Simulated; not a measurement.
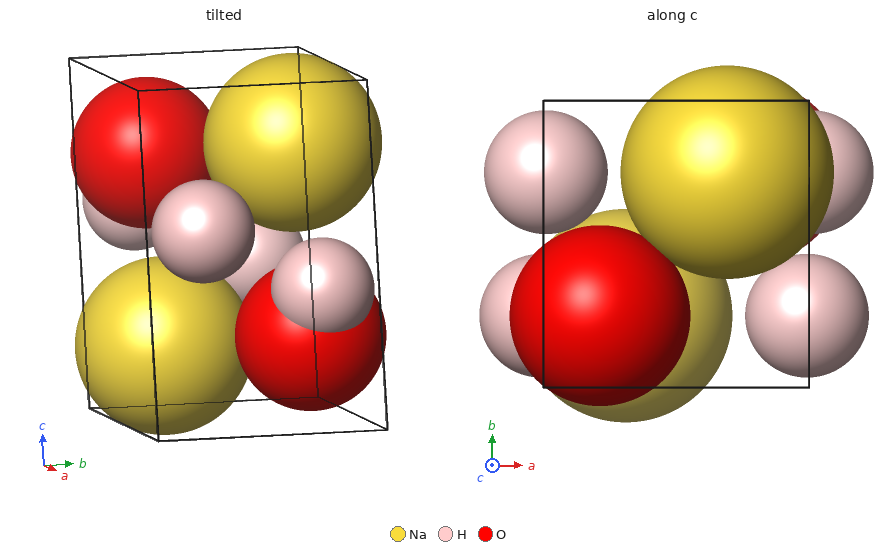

Space-filling model, viewed slightly off an axis and along the c axis. One conventional unit cell is framed, with atoms on its boundary repeated.

NaHO, space group P2_1/m (No. 11), a = 3.33 Å, b = 3.52 Å, c = 5.14 Å, α = 90.00°, β = 101.28°, γ = 90.00°.

Setup: unnamed code, DFT, PBE, plane waves, PAW; plane waves up to 420 eV, k-points about 0.24 Å⁻¹ apart, Fermi-Dirac smearing of 0.02 eV, no spin polarisation.

What does the calculation say: metal or gapped?

An insulator at this level, with a gap of 3.57 eV, direct.

Under what pressure is the structure?

The computed pressure is 3.2 GPa (compressed: it would expand). The stress isn't hydrostatic: its largest component is 3.9 GPa in size.

The model was built from a structure based on an entry of the Crystallography Open Database. The cell was then strained or its atoms displaced on purpose. The program was used for an electronic-structure calculation on it.

Timing: the PBE single point behind this (6 atoms in its input) took 2 s of wall time on 4 threads of Arm Neoverse V2, with a peak memory of 0.41 GiB. The host was shared, so the time is rough. The program was a development build.
